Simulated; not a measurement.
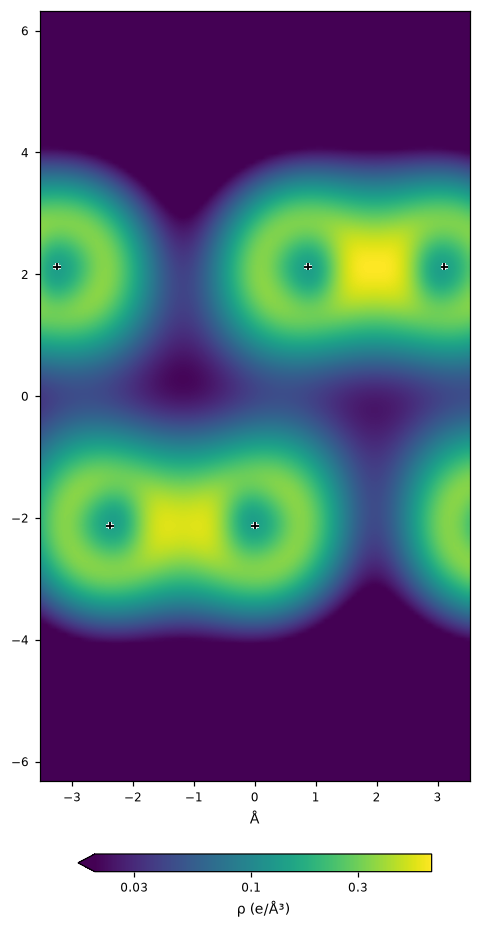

The valence electron density on a plane through atoms (crosses mark nuclei in the plane).

Computed with an electronic-structure code, DFT PBE, scalar-relativistic, plane waves, PAW.

Candidates:
A. Si (slab), a = 7.70 Å, b = 6.36 Å, c = 19.75 Å, α = 90.00°, β = 90.00°, γ = 90.00°. Not relaxed (largest force 1.0 eV/Å); PAW files of the earlier set (soft_1).
B. AlN, a = 3.31 Å, b = 4.19 Å, c = 5.74 Å, α = 90.00°, β = 90.00°, γ = 90.00°. Space group P6₃/mmc; a cell that goes back to a database of computed crystals (as listed there, or changed since), not necessarily the ambient phase; PAW files of the earlier set (soft_1).

Which system is this?

Answer. Candidate A: Si on the (100) plane of the calculation cell, a cut from vacuum to vacuum, which holds Si. Si–Si (2.24 Å): ρ at the midpoint is about 0.64 e/Å³. Si–Si (2.38 Å): the density is about 0.53 e/Å³ at the midpoint.

Timing: of two timed runs behind this (PBE single point; inputs of 8 to 16 atoms), the shorter took 11 s of wall time and the longer 13 s, on 2 to 4 threads of Arm Neoverse N1 or Intel Xeon Platinum 8488C (Sapphire Rapids). The hosts were shared, so the times are rough. The program was a development build.
